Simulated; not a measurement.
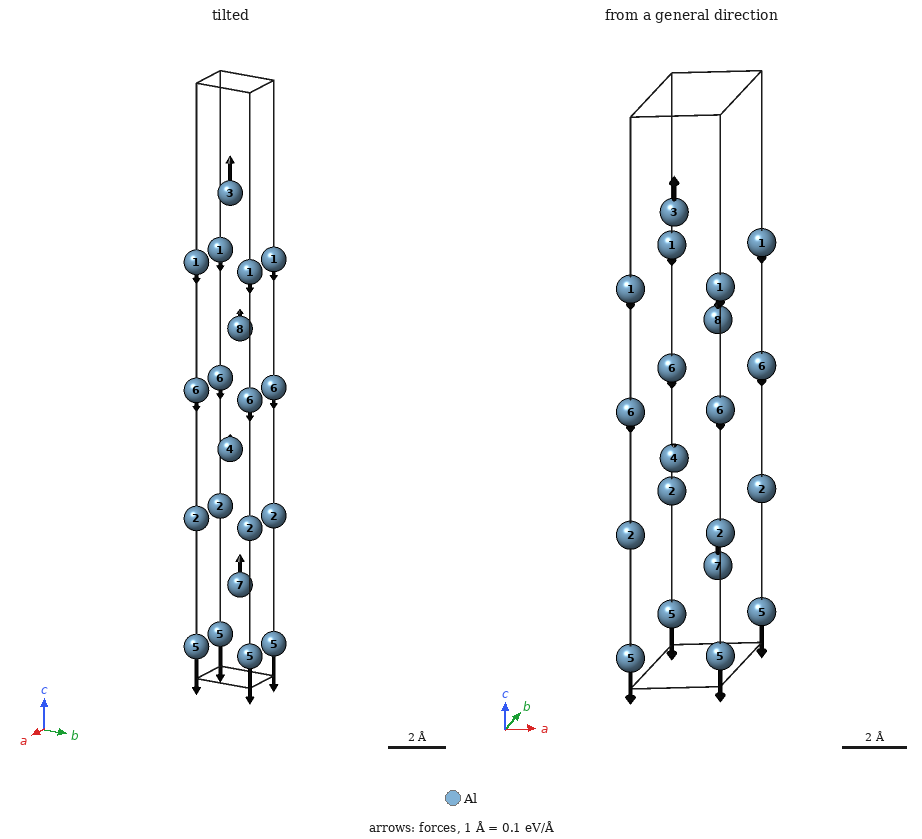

The image is a spheres-only drawing of a crystal, viewed slightly off an axis and from a general direction. The lines enclose the simulation cell; boundary atoms appear with their images. The arrows are the computed forces on the atoms.

System: Al. Theory: DFT r2SCAN, scalar-relativistic, plane waves, PAW. Numerical settings: E_cut = 500 eV, a 19×19×3 grid in reciprocal space, Gaussian smearing of 0.15 eV, no spin polarisation.

> Do the forces show a relaxed structure?

No. The atoms still feel forces of up to about 0.13 eV/Å, above a usual threshold of 0.01 to 0.03 eV/Å.

> Which atom is pushed hardest?

Al5, about 0.13 eV/Å.

Provenance: a structure listed in the Materials Project. The crystal was then opened or pressed together across a cut. It was run through an electronic-structure code as a DFT input.

The r2SCAN single point behind this (8 atoms in its input) took 32 s of wall time on 2 threads of Intel Xeon Platinum 8259CL (Skylake/Cascade Lake), with a peak memory of 0.93 GiB. The host was shared, so the time is rough. The program was a development build.
